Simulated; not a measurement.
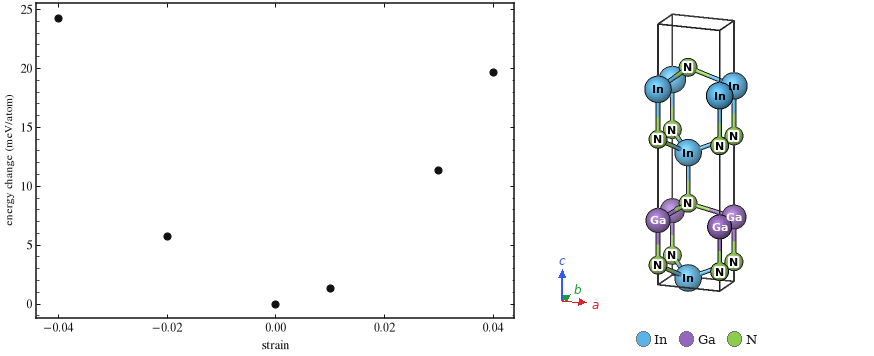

The figure shows the energy change against strain for In₃GaN₄, space group P3m1 (No. 156). The cell is drawn beside the plot.

Starting cell:
```yaml
crystal:
  lattice:
    - [3.45510, 0.00000, 0.00000]
    - [-1.72755, 2.99221, 0.00000]
    - [0.00000, 0.00000, 11.24860]
  atoms:
    - { symbol: In, position: [0.00000, 0.00000, 0.74955] }
    - { symbol: In, position: [0.33333, 0.66667, 0.00903] }
    - { symbol: In, position: [0.33333, 0.66667, 0.48987] }
    - { symbol: Ga, position: [0.00000, 0.00000, 0.24651] }
    - { symbol: N, position: [0.00000, 0.00000, 0.07517] }
    - { symbol: N, position: [0.00000, 0.00000, 0.55768] }
    - { symbol: N, position: [0.33333, 0.66667, 0.29583] }
    - { symbol: N, position: [0.33333, 0.66667, 0.81715] }
```

How it was computed, with an electronic-structure code: homogeneous strain of a crystal along one Voigt pattern with engineering shear, fractional coordinates fixed, by plane-wave density functional theory with PAW datasets, free energies less that of the undisturbed cell, pressure positive in compression; scalar-relativistic. Level: r2SCAN, no spin polarisation.

- wave cutoff: 500 eV
- k mesh: 12×12×4
- occupations: Gaussian
- smearing width: 0.03 eV
- k shift: (0, 0, 0) (mesh steps)
- start: relaxed
- strain pattern: (0, 1, 0, 0, 0, 0) (xx yy zz yz xz xy with engineering shear)

From this curve and the settings, what does the calculation give for the tensile stress summed over the strain pattern, pressure and gap on the k mesh at the same points?

The tensile stress summed over the strain pattern rises from −14.1 GPa at strain −0.04 to 10.3 GPa at 0.04, and changes sign near 0.00. The pressure falls from 6.9 GPa at strain −0.04 to −5.1 GPa at 0.04, and changes sign near 0.00. The gap on the k mesh stays open and runs from 0.292 eV at strain −0.04 to 0.088 eV at 0.04.

```json
{"strain": "-0.04", "tensile stress summed over the strain pattern (GPa)": "-14.1", "pressure (GPa)": "6.9", "gap on the k mesh (eV)": "0.292"}
{"strain": "-0.02", "tensile stress summed over the strain pattern (GPa)": "-6.5", "pressure (GPa)": "3.2", "gap on the k mesh (eV)": "0.290"}
{"strain": "0.00", "tensile stress summed over the strain pattern (GPa)": "0.0", "pressure (GPa)": "0.0", "gap on the k mesh (eV)": "0.278"}
{"strain": "0.01", "tensile stress summed over the strain pattern (GPa)": "2.9", "pressure (GPa)": "-1.4", "gap on the k mesh (eV)": "0.233"}
{"strain": "0.03", "tensile stress summed over the strain pattern (GPa)": "8.0", "pressure (GPa)": "-4.0", "gap on the k mesh (eV)": "0.138"}
{"strain": "0.04", "tensile stress summed over the strain pattern (GPa)": "10.3", "pressure (GPa)": "-5.1", "gap on the k mesh (eV)": "0.088"}
```

Cost: 6 of the runs behind this (r2SCAN single point; inputs of 8 atoms) took 88 s to 2.2 min of wall time each (median 1.7 min), on 2 threads of Arm Neoverse V1 or Intel Xeon at 2.5 GHz (Skylake/Cascade Lake). Launch command: `dft run input.yaml --threads 2 --pin off --max-ram 5120MiB --backend cpu --events-out ev --progress --plain --runs-dir out`. The hosts were shared with other jobs. The program was a development build.
